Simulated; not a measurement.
This input was run:

```
crystal:
  lattice:
    - [2.9660091387, 0.0, 0.0]
    - [0.0, 2.9660091387, 0.0]
    - [0.0, 0.0, 3.4065966382]
  atoms:
    - { symbol: Ti, position: [0.5, 0.5, 0.5] }
    - { symbol: Rh, position: [0.0, 0.0, 0.0] }
basis:
  ecutwfc: 420
kpoints:
  mp_grid: { grid: [14, 14, 12] }
  band_path:
    path:
      - [[0.0, 0.0, 0.0], [0.0, 0.5, 0.0], [0.5, 0.5, 0.0], [0.0, 0.0, 0.0], [0.0, 0.0, 0.5], [0.0, 0.5, 0.5], [0.5, 0.5, 0.5], [0.0, 0.0, 0.5]]
      - [[0.0, 0.5, 0.0], [0.0, 0.5, 0.5]]
      - [[0.5, 0.5, 0.0], [0.5, 0.5, 0.5]]
    npoints: 14
hamiltonian:
  xc: pbe
scf:
  occupations: { method: gaussian, width: 0.1 }
  n_extra_bands: 6
output:
  forces: true
  stress: true
  eigenvalues: true
  populations: true
  dos: { projected: true, de: 0.02, nscf_kmesh: { grid: [21, 21, 18] } }
  bader: true
  write_density: true
  write_potential: true
  elf: true
  volumetric_format: npy
```

Command:
```bash
dft run input.yaml --threads 1 --pin off --max-ram 2560MiB --backend cpu --events-out ev --progress --plain --runs-dir out
```

Predict the main features of the band structure. The path is Γ–X–M–Γ–Z–R–A–Z|X–R|M–A.

A metal: 3 bands cross the Fermi level along this path. Bands cross the Fermi level on every line of the path. At Z the nearest levels lie 0.63 eV below and 0.87 eV above the Fermi level.

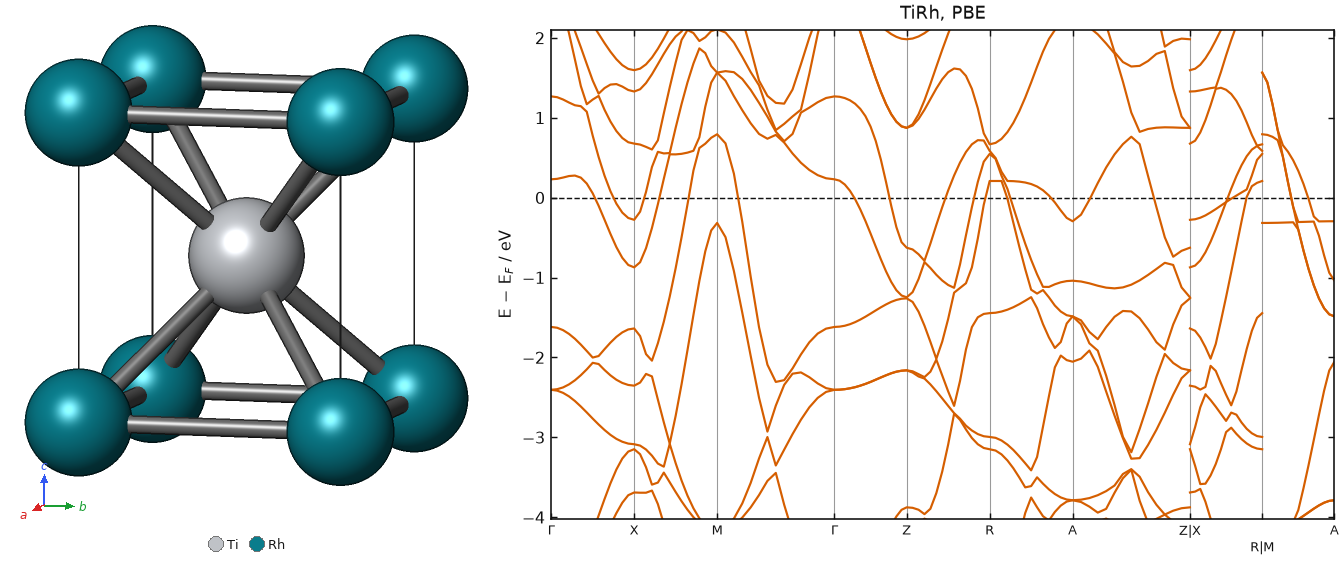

Band structure, beside the structure. Energies are counted from the Fermi level.

A run of the PBE single point behind this (2 atoms in its input) took 28 s (wall time) on one thread of Arm Neoverse V2. The host was shared, and the program was a development build.
